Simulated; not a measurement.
# Geometry relaxation of TiSi₂ (part 2 of 2)

Continued. System: TiSi₂ (6 atoms in the cell). Method: DFT PBE, scalar-relativistic, plane waves, PAW, no spin polarisation; cutoff 420 eV, 10×10×10 k-mesh, Gaussian smearing of 0.1 eV. The structure derives from an entry of the Crystallography Open Database. It belongs to a series of runs on one base structure; here: biaxial strain in the a-b plane, c and atoms relaxed: -1.0 %.

Geometry of the input (Å; fractional positions):
```
0.0000  4.0938  4.2368
2.3798  0.0000  4.2368
2.4264  4.1209  -0.0261
Ti 0.7500  0.7500  0.7500
Ti 0.5000  0.5000  0.5000
Si 0.0868  0.4132  0.0868
Si 0.4132  0.0868  0.4132
Si 0.1632  0.8368  0.1632
Si 0.8368  0.1632  0.8368
```

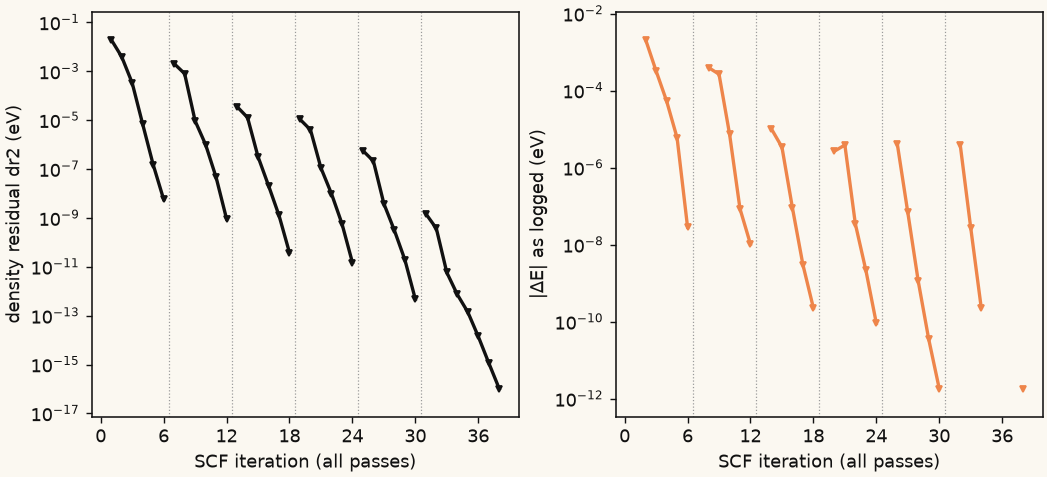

Convergence of the self-consistent field: density residual dr2 and size of the energy change against the SCF iteration. The dotted lines part the SCF passes of the relaxation: geometry steps, rejected trials and re-solves on a re-selected basis. The 6 passes take 6 to 8 iterations each, 38 in all.

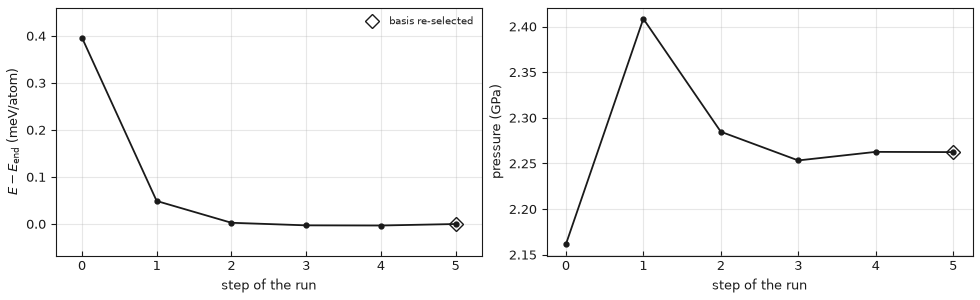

Progress of the relaxation, step by step (the first geometry is step 0 here and step 1 in the log). Over 4 geometry steps the energy falls by 0.4 meV per atom. The largest force component goes from 0.077 to under 0.0001 eV/Å. The pressure goes from 2.16 to 2.26 GPa. The largest moves relative to the cell, 0.012 Å, are those of Ti1, Ti2, Si3 and Si5. By element the largest moves are Si 0.012 Å, Ti 0.012 Å. A last SCF at the same geometry on a re-selected plane-wave basis shifts the energy by +0.0 meV per atom. (Atoms are counted from 1 in the order of the input.)

```
basis re-selected at this cell: Δ(F+E_penalty+E_count) = +1.949e-5 eV, ΔP = -0.000 GPa vs the last step (what re-selecting the basis moved, of the pressure what is left beyond the Pulay correction that the steps carried, after the strain that the cell walked since its last selection, with what the two solves' SCF thresholds leave and, on support functions, any second-order correction that the steps lacked; it is no measure of the basis error at this ecutwfc). This SCF's stress stands 2.00e-3 GPa from its target on what of the cell is left free (relax.cell.stress_tol is 1.50e-2 GPa) and its largest allowed force component is 6.66e-5 eV/Å (relax.f_tol is 8.00e-3 eV/Å): within both
SCF converged after 8 iterations
Free energy (F): -7545.913370 eV
Harris-Foulkes:  -7545.913370 eV  (|F-HF|=1.82e-12)
Internal energy: -7545.902389 eV  (E = F + TS)
E sigma→0 (E₀):  -7545.907880 eV
Entropy (-TS):   -0.010981 eV (-1.830 meV/atom)
Fermi energy:    12.654078 eV
--- Per-component energies (eV) ---
  E_band       = -212.812624
  E_kinetic    = 720.148423
  E_local      = -2025.029811  (includes V_loc(G=0)·N_el)
  E_nonlocal   = 117.109588
  E_hartree    = 884.445014
  E_xc         = -423.740301
  E_vxc        = -441.848659  (∫ρ·V_xc dr)
  E_paw        = -4146.223644  (= ΣΔE_a)
  E_vpaw       = -352.082440  (= ΣTr[D̂ρ^β])
  E_aug_tail   = 0.000246  (compensation charges beyond the density's cutoff)
  E_ewald      = -2672.611906
  E_smearing   = -0.010981  (= −TS)
  E_closure    = -0.000000  (closes the sum)
  Σ components = -7545.913370   (vs F -7545.913370, Δ=0.00e0)
--- Forces (eV/Å), atoms counted from 1 ---
  atom   1  Ti    -0.00002297    -0.00000669     0.00004526
  atom   2  Ti     0.00002297     0.00000669    -0.00004526
  atom   3  Si     0.00001834     0.00000091     0.00002428
  atom   4  Si     0.00006662     0.00002102     0.00000912
  atom   5  Si    -0.00001834    -0.00000091    -0.00002428
  atom   6  Si    -0.00006662    -0.00002102    -0.00000912
  max |Σ_I F_I| component: 0.00e0 eV/Å
--- Stress (GPa, compression-positive) ---
        1.411306      -1.152355       1.325812
       -1.152355       2.479056       0.511791
        1.325812       0.511791       2.897074
  P = ⅓ Tr σ = 2.2625 GPa (22.625 kbar)
--- Band table (eV; the first three rows and the last of 504) ---
  k-point 0: bands = ["-43.5737", "-43.5444", "-19.9633", "-19.9509", "-19.8768", "-19.8655", "-19.8361", "-19.8302", "0.0491", "5.9576", "6.9156", "7.2589", "7.6389", "8.8523", "8.9001", "10.1250", "10.3889", "10.5983", "10.8505", "11.2857", "11.7469", "14.7342", "15.7322", "15.9854", "16.1120", "16.1292"]
  k-point 1: bands = ["-43.5733", "-43.5449", "-19.9630", "-19.9504", "-19.8793", "-19.8655", "-19.8364", "-19.8295", "0.1523", "5.8233", "6.4088", "7.1678", "7.9449", "8.8134", "9.1378", "10.0823", "10.3062", "10.5638", "11.2307", "11.3190", "11.7301", "14.6316", "15.7095", "15.7893", "16.0060", "16.1355"]
  k-point 2: bands = ["-43.5719", "-43.5462", "-19.9635", "-19.9478", "-19.8865", "-19.8651", "-19.8373", "-19.8279", "0.4556", "5.4451", "5.6284", "7.0932", "7.9691", "8.7243", "9.6681", "9.7349", "10.7350", "10.8107", "11.4636", "11.5037", "11.9560", "14.3339", "15.4449", "15.5115", "15.6643", "15.8155"]
  k-point 503: bands = ["-43.5656", "-43.5522", "-19.9691", "-19.9310", "-19.9133", "-19.8532", "-19.8439", "-19.8277", "2.0129", "3.1833", "4.9038", "6.7946", "7.6392", "8.1001", "10.1157", "10.2316", "10.7698", "11.5636", "12.6032", "12.8031", "13.6573", "14.0439", "14.3248", "14.8972", "15.2832", "15.2953"]
--- Relaxed structure (5 steps of the walk, 5 accepted, 1 SCFs on fresh bases) ---
  F+E_penalty+E_count = -7545.91336984 eV   max|allowed force component| = 6.662e-5 eV/Å   (the final SCF, on the basis selected at the relaxed cell)
  cell:  # Å, volume = 83.7965 Å³
    - [-0.004439567589471204, 4.091249518880007, 4.23929052634681]
    - [2.374252452353616, -0.003241195215285542, 4.239928621566512]
    - [2.419038076207276, 4.117966113752756, -0.02838932805572457]
  atoms:
    - { symbol: Ti, position: [0.7497688265976241, 0.7511435989648123, 0.7476560180755836] }
    - { symbol: Ti, position: [0.5002311734023754, 0.49885640103518747, 0.5023439819244163] }
    - { symbol: Si, position: [0.0857852599676934, 0.4143694598015458, 0.08501819638437996] }
    - { symbol: Si, position: [0.4128144719284459, 0.08698252109009544, 0.411403281432838] }
    - { symbol: Si, position: [0.16421474003230657, 0.835630540198454, 0.16498180361561976] }
    - { symbol: Si, position: [0.8371855280715537, 0.1630174789099046, 0.8385967185671621] }
```

Trajectory as extended XYZ (Å, eV, eV/Å), 6 frames, from step=1 to step=6
```
6
Lattice="0.0000 4.0938 4.2368 2.3798 0.0000 4.2368 2.4264 4.1209 -0.0261" Properties=species:S:1:pos:R:3:forces:R:3 step=1 energy=-7545.91099 pressure_GPa=2.16
Ti    3.6046    6.1610    6.3356   -0.0433  -0.0769   0.0632
Ti    2.4031    4.1074    4.2237    0.0433   0.0769  -0.0632
Si    1.1940    0.7132    2.1161   -0.0176  -0.0472   0.0397
Si    1.2091    3.3941    2.1076   -0.0184  -0.0210   0.0054
Si    2.3874    1.3404    4.2325    0.0176   0.0472  -0.0397
Si    2.4188    6.8743    4.2149    0.0184   0.0210  -0.0054
6
Lattice="-0.0050 4.0909 4.2396 2.3728 -0.0041 4.2407 2.4153 4.1168 -0.0279" Properties=species:S:1:pos:R:3:forces:R:3 step=2 energy=-7545.91308 pressure_GPa=2.41
Ti    3.5835    6.1427    6.3443    0.0126   0.0110  -0.0104
Ti    2.3954    4.1119    4.2213   -0.0126  -0.0110   0.0104
Si    1.1889    0.7042    2.1174   -0.0023  -0.0229   0.0082
Si    1.1988    3.3864    2.1068   -0.0095  -0.0199   0.0083
Si    2.3797    1.3426    4.2364    0.0023   0.0229  -0.0082
Si    2.4073    6.8723    4.2180    0.0095   0.0199  -0.0083
6
Lattice="-0.0045 4.0912 4.2393 2.3742 -0.0033 4.2399 2.4186 4.1177 -0.0282" Properties=species:S:1:pos:R:3:forces:R:3 step=3 energy=-7545.91335 pressure_GPa=2.28
Ti    3.5882    6.1436    6.3424    0.0020   0.0063  -0.0027
Ti    2.3973    4.1135    4.2214   -0.0020  -0.0063   0.0027
Si    1.1892    0.7018    2.1180    0.0005  -0.0108   0.0013
Si    1.2001    3.3842    2.1070   -0.0042  -0.0070   0.0031
Si    2.3821    1.3464    4.2347   -0.0005   0.0108  -0.0013
Si    2.4111    6.8762    4.2169    0.0042   0.0070  -0.0031
6
Lattice="-0.0044 4.0913 4.2393 2.3741 -0.0033 4.2400 2.4191 4.1182 -0.0286" Properties=species:S:1:pos:R:3:forces:R:3 step=4 energy=-7545.91339 pressure_GPa=2.25
Ti    3.5886    6.1439    6.3419    0.0002   0.0010  -0.0001
Ti    2.3974    4.1138    4.2215   -0.0002  -0.0010   0.0001
Si    1.1891    0.6995    2.1183   -0.0006   0.0008  -0.0021
Si    1.1999    3.3829    2.1073    0.0005  -0.0005  -0.0027
Si    2.3823    1.3487    4.2344    0.0006  -0.0008   0.0021
Si    2.4120    6.8782    4.2161   -0.0005   0.0005   0.0027
6
Lattice="-0.0044 4.0912 4.2393 2.3743 -0.0032 4.2399 2.4190 4.1180 -0.0284" Properties=species:S:1:pos:R:3:forces:R:3 step=5 energy=-7545.91339 pressure_GPa=2.26
Ti    3.5887    6.1439    6.3421    0.0000   0.0000   0.0000
Ti    2.3974    4.1136    4.2215    0.0000   0.0000   0.0000
Si    1.1891    0.6997    2.1182    0.0000   0.0000   0.0000
Si    1.1999    3.3828    2.1072    0.0001   0.0000   0.0000
Si    2.3824    1.3485    4.2345    0.0000   0.0000   0.0000
Si    2.4119    6.8779    4.2164   -0.0001   0.0000   0.0000
6
Lattice="-0.0044 4.0912 4.2393 2.3743 -0.0032 4.2399 2.4190 4.1180 -0.0284" Properties=species:S:1:pos:R:3:forces:R:3 step=6 energy=-7545.91337 pressure_GPa=2.26
Ti    3.5887    6.1439    6.3421    0.0000   0.0000   0.0000
Ti    2.3974    4.1136    4.2215    0.0000   0.0000   0.0000
Si    1.1891    0.6997    2.1182    0.0000   0.0000   0.0000
Si    1.1999    3.3828    2.1072    0.0001   0.0000   0.0000
Si    2.3824    1.3485    4.2345    0.0000   0.0000   0.0000
Si    2.4119    6.8779    4.2164   -0.0001   0.0000   0.0000
```

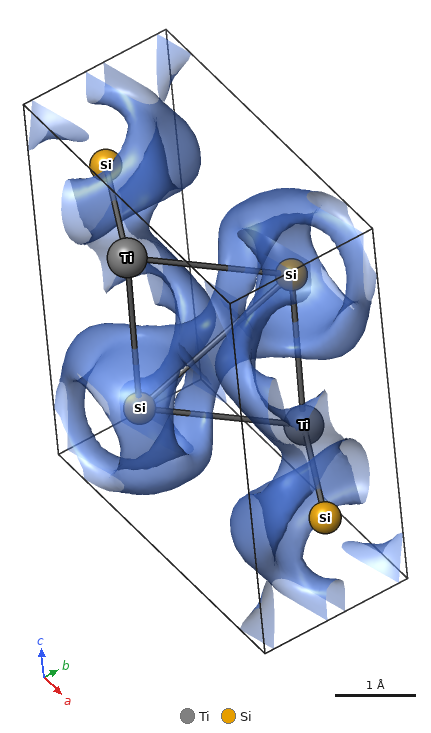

Isosurface of the electron localisation function at 0.7 (blue), seen slightly off an axis. Only the valence region is drawn (cores and ρ < 0.01 e/Å³ removed). Sticks mark near contacts. The outline is the cell set on symmetry axes. Along the contacts the grid gives the following. Ti–Si (2.54 Å): the ELF is about 0.40 at the midpoint. The fields are those of the smooth PAW valence density.

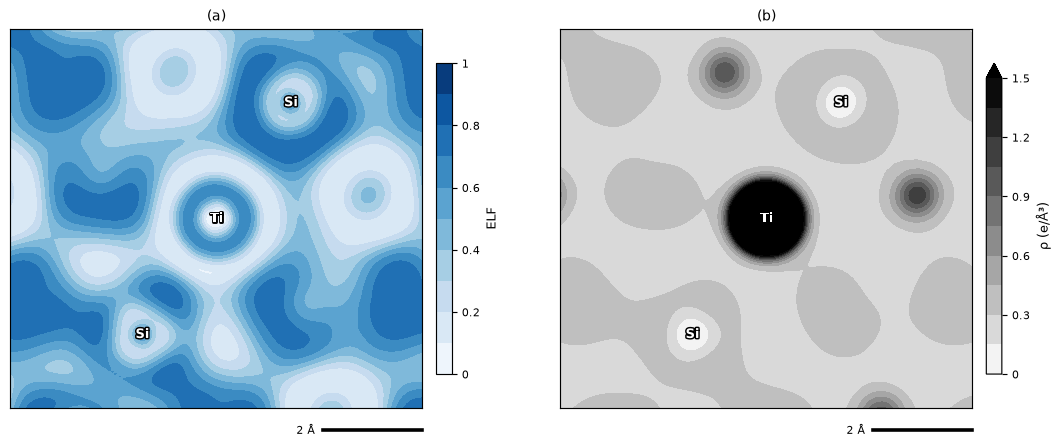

(a) ELF; (b) valence electron density on the (111) plane of the conventional cell. The section cuts through Ti and Si sites. Ti–Si (2.77 Å): ρ is about 0.25 e/Å³ halfway; the ELF is about 0.40 at the midpoint. Away from the nuclei the density in this plane falls to 0.15 e/Å³ at its lowest. The strong features right at Ti lie inside the PAW spheres (semicore, d or f shells) and say nothing about bonding.

Summary

| quantity | value |
| --- | --- |
| outcome | converged |
| space group (tolerance 0.01 Å) | P-1 (2) |
| electrons treated | 40 |
| free energy | −7545.9134 eV |
| Fermi energy | 12.654 eV |
| gap on the k-point mesh | none (metallic) |
| pressure | 2.26 GPa |
| final volume | 83.80 Å³ |
| largest force (length of the vector) at the end | under 0.001 eV/Å |
| final cell | a = 5.892 Å, b = 4.859 Å, c = 4.776 Å, α = 76.01°, β = 53.55°, γ = 51.17° |
| wall time | 8 min |
| peak memory | 1.1 GiB |

Hardware used: one thread of Arm Neoverse V2. The host was shared with other jobs. The program was a development build.
